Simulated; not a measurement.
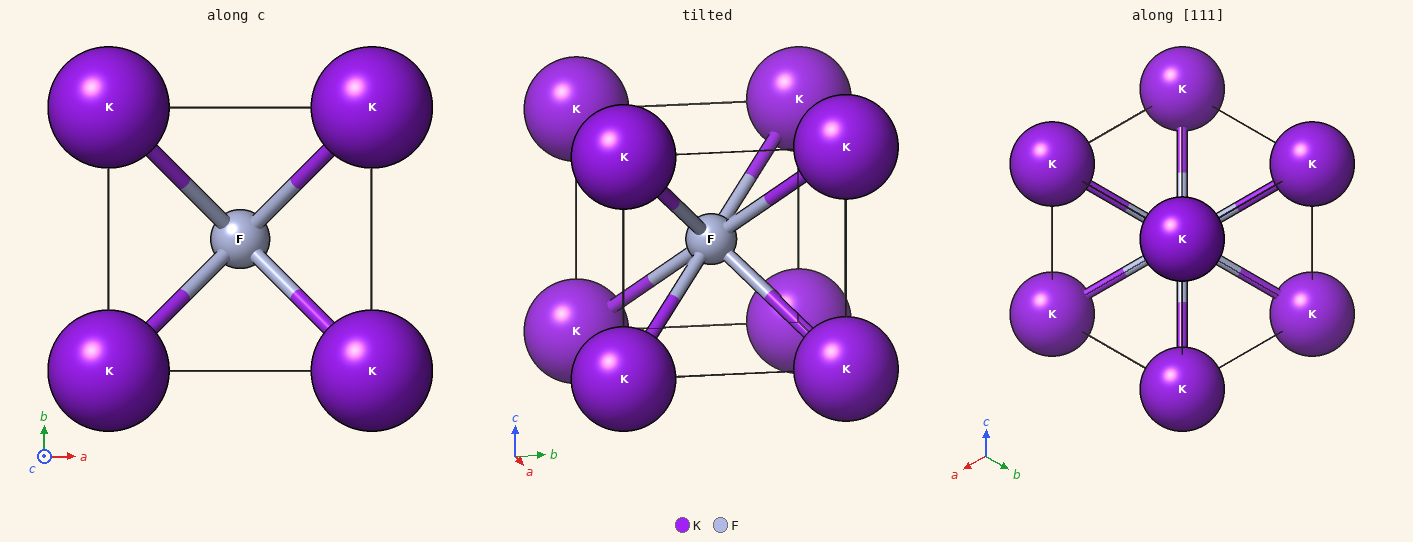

Ball-and-stick representation of a periodic structure, projected along the c axis, slightly off an axis and along [111]. The conventional unit cell is drawn as a box.

The box has a = 3.210 Å, b = 3.210 Å, c = 3.210 Å, α = 90.00°, β = 90.00°, γ = 90.00°.

The bonds drawn are F–K up to 3.38 Å (cut-off distances).

> Work out the formula from the picture.

KF. The cell holds 1 K, 1 F, counting shared atoms by their share.

> Identify the space group.

Pm-3m (No. 221), with K on 1a and F on 1b.

> Which known structure type is this?

Caesium chloride (CsCl, B2) type.

> Which atoms are bonded to F?

Eight K in a cubic arrangement at about 2.8 Å.

The model was built from a structure listed in the Materials Project. The cell was then strained or its atoms displaced on purpose. A calculation with the program used it as input.

At this level of theory the cell isn't at rest (stretched, at -5 GPa), so its distances can differ from those at equilibrium, the more so the softer the solid.

Timing: the LDA single point behind this (2 atoms in its input) needed 1.6 s (wall time) on one thread (processor not recorded). Command: `dft run input.yaml --threads 1 --pin off --max-ram 1228MiB --backend cpu --events-out ev --progress --plain --runs-dir out`. The program was a development build.
